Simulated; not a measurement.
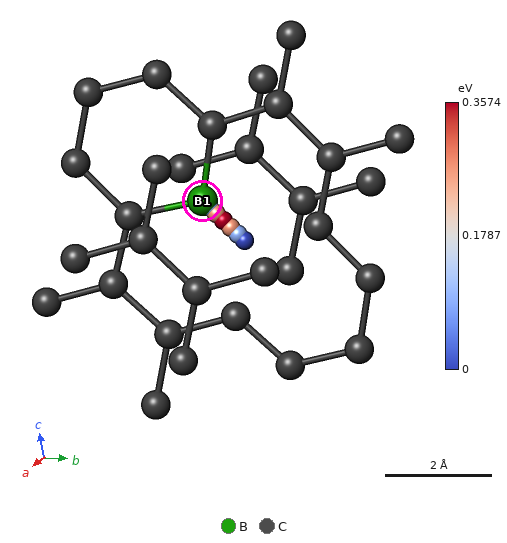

A search for the minimum-energy path of a defect cell of composition BC$_{30}$ (31 atoms in the cell) by the nudged elastic band. Images are numbered from 0 (start) to 6 (end). The start is drawn whole; smaller spheres mark the moving atoms (B) in the later images, joined by lines and coloured by the energy of the image relative to the start. A ball-and-stick model of the atoms within 4.2 Å of the middle of the path, seen slightly off an axis. The moving atom is ringed, with any periodic copies. Bonds to atoms that aren't drawn are left out.

These are results of DFT PBE+D3(BJ), scalar-relativistic, plane waves, PAW, not measurements. Set-up: plane-wave cutoff 420 eV; k-point mesh 4 × 4 × 4; Gaussian smearing 0.1 eV; 5 movable images; climbing image.

Describe the path and its energy.

Answer. The B atom travels furthest, 1.10 Å from end to end, along [0 1 −1], on a straight line. At the highest image its nearest neighbour (C) is 1.80 Å away, against 1.51 Å at the start, and the surrounding atoms stand up to 0.08 Å off the mean of their end positions. Breaking: 2 B–C (1.51 → 2.32 Å). Forming: 2 B–C (2.32 → 1.51 Å). The barrier is about 0.36 eV in both directions, with image 3 at the top; the ends have the same energy. The band converged in 4 iterations. The largest component of the band force went from 1.9 to 0.037 eV/Å. The climbing image converged on the top of the path. Its curvatures weren't checked.

Limits of the set-up: the periodic images lie only 7.1 Å apart, so the values are limited by the cell's size.

Run time: a run of the PBE+D3(BJ) path search behind this (31 atoms in its input) took 17 min (wall time) on 4 threads of Arm Neoverse V1, with a peak memory of 4 GiB. Launch command: `dft run input.yaml --threads 4 --pin off --max-ram 8192MiB --backend cpu --events-out ev --progress --plain --runs-dir out`. The host was shared, so the time is rough. The program was a development build.
